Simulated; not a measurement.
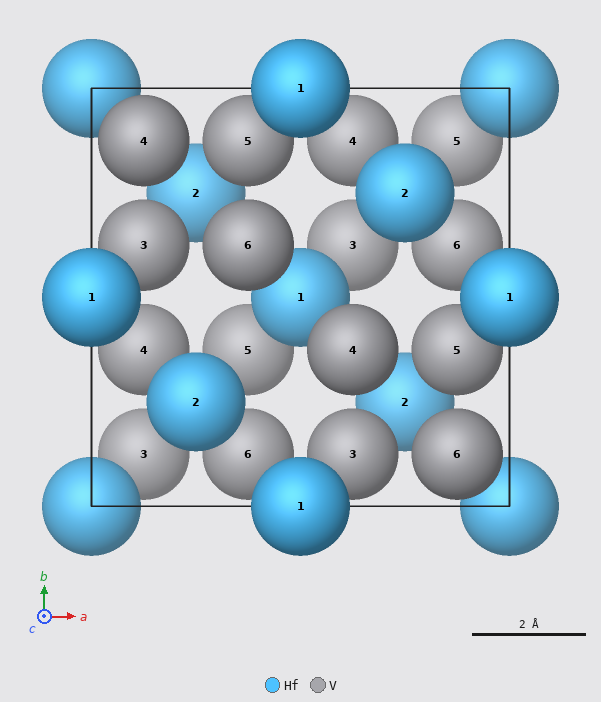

*The structure as given in the input (spheres-only view of the cell 4 times as large as that of the calculation, set on its symmetry axes, along the c axis; atoms are numbered from 1 in the order of the input).*

HfV₂: band-structure calculation (part 1 of 2)

HfV₂ (6 atoms in the cell), computed with DFT, PBE, all-electron PAW with datasets made for the crystal, scalar-relativistic, spin-polarised.

The structure derives from an entry of the Crystallography Open Database. It belongs to a series of runs on one base structure; here: datasets made for the crystal in place of LAPW. Figures and captions count atoms from 1; the log counts them from 0 in places.

Input:
```yaml
crystal:
  lattice:
    - [0.0, 3.699, 3.699]
    - [3.699, 0.0, 3.699]
    - [3.699, 3.699, 0.0]
  atoms:
    - { symbol: Hf, position: [0.5, 0.5, 0.5] }
    - { symbol: Hf, position: [0.75, 0.75, 0.75] }
    - { symbol: V, position: [0.125, 0.125, 0.125], spin: 1.5 }
    - { symbol: V, position: [0.625, 0.125, 0.125], spin: 1.5 }
    - { symbol: V, position: [0.125, 0.125, 0.625], spin: 1.5 }
    - { symbol: V, position: [0.125, 0.625, 0.125], spin: 1.5 }
magnetization:
  spin_polarized: true
kpoints:
  mp_grid: { grid: [7, 7, 7] }
  band_path:
    path:
      - [0.0, 0.0, 0.0]
      - [0.5, 0.0, 0.5]
      - [0.625, 0.25, 0.625]
      - [0.375, 0.375, 0.75]
      - [0.0, 0.0, 0.0]
      - [0.5, 0.5, 0.5]
      - [0.5, 0.25, 0.75]
      - [0.5, 0.0, 0.5]
    npoints: 8
scf:
  occupations: { method: fermi_dirac, width: 0.03 }
hamiltonian:
  xc: pbe
  pseudopotentials: { kind: all_electron, datasets: crystal }
output:
  forces: true
  stress: true
  eigenvalues: true
  efg: { contact_densities: true }
```

Run on 2 threads of an Arm (aarch64) CPU, shared host.

The program's output:
```
hamiltonian.pseudopotentials.datasets: crystal makes datasets for this crystal and solves the spheres of its atoms anew in each pass: cutoff 380.0 eV, the density's 1520.0 eV; recipe 4cebdfe47a51.33, for an error of 0.50 meV an atom under PBE, 3.0 meV for the cell; an energy difference from a run of another recipe may be off by several times the error for the cell, under r2SCAN by more, where some 0.1 meV an atom stays at smaller errors; V in spheres of 1.307 Å, 13 of its electrons in bands; Hf in spheres of 1.376 Å, 26 of its electrons in bands
band count auto-derived: 75 (N_el = 104.0; filled up to band 52; 66 by the electrons, moments and atoms)
Hf: output.efg is read without spin–orbit coupling, which moves field gradients at and beside such atoms by some per cent and up to a factor of two; PAW files take it under magnetization.noncollinear and magnetization.spin_orbit
Engine: dft, aarch64-unknown-linux-gnu
Pseudopotentials: kind: all_electron
Pseudopotential: Hf, paw, valence charge 26, recommended cutoff 380 eV (normal), crystal/all_electron/pbe/scalar/gaussian/Hf, Koelling and Harmon's equation, gaussian nucleus
Pseudopotential: V, paw, valence charge 13, recommended cutoff 380 eV (normal), crystal/all_electron/pbe/scalar/gaussian/V, Koelling and Harmon's equation, gaussian nucleus
Functional definition: PBE
  parameter kappa = 0.804
  parameter beta = 0.06672455060314922
  exchange = pbe_x(kappa = kappa, mu = beta*pi^2/3)
  correlation = pbe_c(beta = beta)
a search for the magnetic state begins, with frozen cores and fixed partial waves. It gives no result and prints no iterations
the search for the magnetic state of this step took 73 SCF iterations with frozen cores. It stayed in its first state, in which the spheres begin
Crystal: 6 atoms, lattice volume = 101.224 Å³
Basis set: ecut = 380 eV, 1687 PW (Γ), exchange–correlation on 72×72×72 points (8 copies of the dense FFT grid, shifted against one another)
Bands: 75, of which v1, the nominal top of the filled ones, is band 52 counted from 1 (51 counted from 0)
Symmetry: 48 space group operations
Space group: Fd-3m (ITA 227), of the structure as read, at distance tolerance 4.7e-5 Å
Magnetic group: BNS 227.128 (UNI 1630), of the structure as read, at distance tolerance 4.7e-5 Å
k-points: 20 of 343
Non-local potential: Hf, projectors of the file, l = 0: 2, l = 1: 2, l = 2: 1, l = 3: 2
Non-local potential: V, projectors of the file, l = 0: 2, l = 1: 2, l = 2: 2
PAW form: soft (Blöchl's): semilocal exchange-correlation on the pseudo side does not see the compensation charge
PAW one-centre angular grid: Hf, 590 points (default); XC on its mesh's 1825 points in the sphere
PAW one-centre angular grid: V, 590 points (default); XC on its mesh's 1929 points in the sphere
Initial density: read from a saved state, or passed on in memory by an earlier SCF of this step, an earlier step, the calling program or the single point that the run made first
Starting moments: Σ|m| = 6 μB on 4 of 6 sites; this step starts from the density that it was given
Initial wavefunctions: pseudopotential atomic-orbital guess
Functional: x = pbe(κ = 0.804, μ = 0.2195149727645171), c = pbe(β = 0.06672455060314922)
iter 1 solved again at ethr=8.42e-5 eV; its pass at ethr=1.00e-1 eV (dr2=8.76e-2 eV) is discarded
SCF iter   1: F=—  HF=-923828.603359 eV  |F-HF|=—  |Δ(HF+E_count)|=         —  Δρ=6.23e-3 (↑6.23e-3 ↓6.11e-3)  dr2=6.70e-2  dr2_m=1.26e-5  M=0.720 μB ∫|m|=0.720 μB  β_m=0.30  ethr=8.42e-5  ⟨swp⟩=3.9  Hψ=16474  notcnv=0
preconditioner: auto → Kerker (q_TF=auto, 2.741 Å⁻¹)  [metal: Δε(μ)=0.011 eV  Ē_g=14.013 eV  σ=0.030 eV  W_gap=0.09  n_scr=26 (ndim 8)  ℏωp=30.4 eV  f_vac=0.000  D(μ)=15.72/eV (n_scr^D=258)]
spin=Collinear: Kerker preconditioning applied to the charge; magnetization (m = ρ↑ − ρ↓) channel mixes plain (no charge-response kernel on spin).
SCF iter   2: F=—  HF=-923828.594514 eV  |F-HF|=—  |Δ(HF+E_count)|=   8.84e-3  Δρ=7.33e-3 (↑7.33e-3 ↓7.21e-3)  dr2=1.65e-1  dr2_m=1.12e-5  M=0.724 μB ∫|m|=0.724 μB  β_m=0.41  ethr=6.44e-5  ⟨swp⟩=3.1  Hψ=6898  notcnv=0  defer=1
SCF iter   3: F=—  HF=-923828.599104 eV  |F-HF|=—  |Δ(HF+E_count)|=   4.59e-3  Δρ=3.94e-3 (↑3.94e-3 ↓3.86e-3)  dr2=3.05e-2  dr2_m=3.48e-6  M=0.725 μB ∫|m|=0.725 μB  β_m=0.68  ethr=6.44e-5  ⟨swp⟩=2.1  Hψ=5752  notcnv=0  defer=1
SCF iter   4: F=—  HF=-923828.599501 eV  |F-HF|=—  |Δ(HF+E_count)|=   3.97e-4  Δρ=1.21e-3 (↑1.20e-3 ↓1.21e-3)  dr2=9.97e-3  dr2_m=4.91e-7  M=0.728 μB ∫|m|=0.728 μB  β_m=0.67  ethr=2.94e-5  ⟨swp⟩=2.7  Hψ=5488  notcnv=0  defer=3
SCF iter   5: F=—  HF=-923828.603657 eV  |F-HF|=—  |Δ(HF+E_count)|=   4.16e-3  Δρ=1.32e-3 (↑1.32e-3 ↓1.28e-3)  dr2=1.59e-2  dr2_m=1.18e-6  M=0.729 μB ∫|m|=0.729 μB  β_m=0.67  ethr=9.59e-6  ⟨swp⟩=3.0  Hψ=7301  notcnv=0  defer=1
iter 6 solved again at ethr=4.82e-7 eV; its pass at ethr=9.59e-6 eV (dr2=5.01e-4 eV) is discarded
SCF iter   6: F=—  HF=-923828.602589 eV  |F-HF|=—  |Δ(HF+E_count)|=   1.07e-3  Δρ=2.66e-4 (↑2.66e-4 ↓2.31e-4)  dr2=4.96e-4  dr2_m=4.34e-7  M=0.730 μB ∫|m|=0.730 μB  β_m=0.72  ethr=4.82e-7  ⟨swp⟩=2.2  Hψ=11444  notcnv=0
SCF iter   7: F=—  HF=-923828.602629 eV  |F-HF|=—  |Δ(HF+E_count)|=   4.07e-5  Δρ=4.48e-5 (↑3.35e-5 ↓4.48e-5)  dr2=6.02e-6  dr2_m=2.48e-7  M=0.731 μB ∫|m|=0.731 μB  β_m=0.84  ethr=4.77e-7  ⟨swp⟩=2.4  Hψ=5165  notcnv=0
SCF iter   8: F=—  HF=-923828.602639 eV  |F-HF|=—  |Δ(HF+E_count)|=   9.08e-6  Δρ=7.54e-5 (↑7.54e-5 ↓5.36e-5)  dr2=3.18e-5  dr2_m=1.36e-7  M=0.732 μB ∫|m|=0.732 μB  β_m=0.92  ethr=5.79e-9  ⟨swp⟩=3.2  Hψ=6545  notcnv=0
SCF iter   9: F=—  HF=-923828.602638 eV  |F-HF|=—  |Δ(HF+E_count)|=   5.39e-7  Δρ=3.28e-5 (↑3.28e-5 ↓1.59e-5)  dr2=4.48e-6  dr2_m=9.64e-8  M=0.733 μB ∫|m|=0.733 μB  β_m=0.96  ethr=5.79e-9  ⟨swp⟩=2.2  Hψ=5146  notcnv=0
SCF iter  10: F=—  HF=-923828.602638 eV  |F-HF|=—  |Δ(HF+E_count)|=   1.46e-7  Δρ=2.24e-5 (↑8.22e-6 ↓2.24e-5)  dr2=1.58e-6  dr2_m=8.17e-8  M=0.734 μB ∫|m|=0.734 μB  β_m=0.98  ethr=4.31e-9  ⟨swp⟩=3.0  Hψ=5265  notcnv=0
SCF iter  11: F=—  HF=-923828.602638 eV  |F-HF|=—  |Δ(HF+E_count)|=   9.73e-8  Δρ=1.37e-5 (↑1.37e-5 ↓5.75e-6)  dr2=1.62e-7  dr2_m=7.45e-8  M=0.735 μB ∫|m|=0.735 μB  β_m=0.92  ethr=1.52e-9  ⟨swp⟩=2.9  Hψ=5223  notcnv=0
SCF iter  12: F=—  HF=-923828.602638 eV  |F-HF|=—  |Δ(HF+E_count)|=   1.69e-7  Δρ=1.21e-5 (↑5.79e-6 ↓1.21e-5)  dr2=1.79e-7  dr2_m=5.87e-8  M=0.739 μB ∫|m|=0.739 μB  β_m=0.95  ethr=1.56e-10  ⟨swp⟩=3.4  Hψ=6357  notcnv=0
SCF iter  13: F=—  HF=-923828.602639 eV  |F-HF|=—  |Δ(HF+E_count)|=   4.89e-7  Δρ=1.33e-5 (↑1.33e-5 ↓6.41e-6)  dr2=4.78e-7  dr2_m=4.39e-8  M=0.745 μB ∫|m|=0.745 μB  β_m=0.68  ethr=1.56e-10  ⟨swp⟩=3.8  Hψ=6684  notcnv=0
SCF iter  14: F=—  HF=-923828.602639 eV  |F-HF|=—  |Δ(HF+E_count)|=   3.51e-7  Δρ=8.40e-6 (↑8.40e-6 ↓5.34e-6)  dr2=6.95e-8  dr2_m=3.63e-8  M=0.752 μB ∫|m|=0.752 μB  β_m=0.39  ethr=1.56e-10  ⟨swp⟩=3.2  Hψ=6031  notcnv=0
SCF iter  15: F=—  HF=-923828.602639 eV  |F-HF|=—  |Δ(HF+E_count)|=   4.45e-7  Δρ=5.82e-6 (↑5.37e-6 ↓5.82e-6)  dr2=3.08e-9  dr2_m=2.84e-8  M=0.760 μB ∫|m|=0.760 μB  β_m=0.36  ethr=6.68e-11  ⟨swp⟩=4.0  Hψ=6442  notcnv=0
SCF iter  16: F=—  HF=-923828.602640 eV  |F-HF|=—  |Δ(HF+E_count)|=   7.75e-7  Δρ=5.10e-6 (↑5.10e-6 ↓4.06e-6)  dr2=1.26e-8  dr2_m=1.80e-8  M=0.776 μB ∫|m|=0.776 μB  β_m=0.52  ethr=2.96e-12  ⟨swp⟩=5.0  Hψ=8593  notcnv=0
SCF iter  17: F=—  HF=-923828.602641 eV  |F-HF|=—  |Δ(HF+E_count)|=   9.44e-7  Δρ=2.71e-6 (↑2.71e-6 ↓2.65e-6)  dr2=8.49e-10  dr2_m=6.44e-9  M=0.803 μB ∫|m|=0.803 μB  β_m=0.90  ethr=2.96e-12  ⟨swp⟩=5.0  Hψ=9501  notcnv=0
SCF iter  18: F=—  HF=-923828.602642 eV  |F-HF|=—  |Δ(HF+E_count)|=   5.54e-7  Δρ=1.56e-6 (↑1.14e-6 ↓1.56e-6)  dr2=1.26e-8  dr2_m=3.35e-10  M=0.838 μB ∫|m|=0.838 μB  β_m=0.95  ethr=2.57e-12 (applied; sched 1.00e-12)  ⟨swp⟩=5.0  Hψ=9859  notcnv=0
SCF iter  19: F=-923828.602642 eV  HF=-923828.602642 eV  |F-HF|=2.10e-9  |Δ(HF+E_count)|=   2.82e-8  Δρ=6.72e-7 (↑4.65e-7 ↓6.72e-7)  dr2=2.45e-9  dr2_m=1.46e-11  M=0.848 μB ∫|m|=0.848 μB  ethr=2.18e-12 (applied; sched 1.00e-12)  ⟨swp⟩=4.6  Hψ=8318  notcnv=0
SCF 1 converged in 19 iterations: F = -923828.602643 eV  dr2 = 2.45e-9
  greatest PAW one-centre occupation: 1.004 electrons in one spin orbital (limit 2), on the V atom at site 5 (counted from 0), in its partial waves of l = 0
```

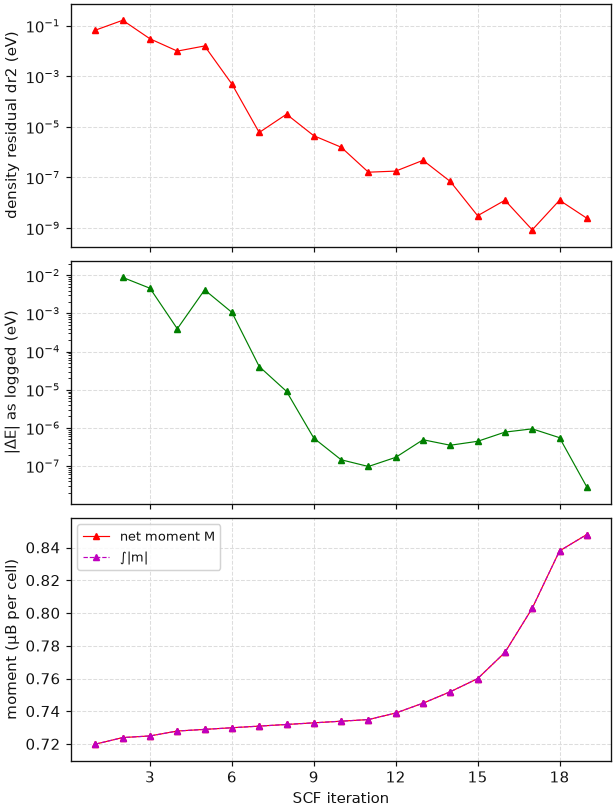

*Convergence of the self-consistent field: density residual dr2, size of the energy change and magnetic moment against the SCF iteration.*

The residual falls unevenly and jumps up by a factor of two or more 5 times on the way down. The net moment goes from 0.7 to 0.8 μB per cell.

Cost: the run behind this (6 atoms in its input) took 4 min (wall time) on 2 threads (processor not recorded). The program was a development build.
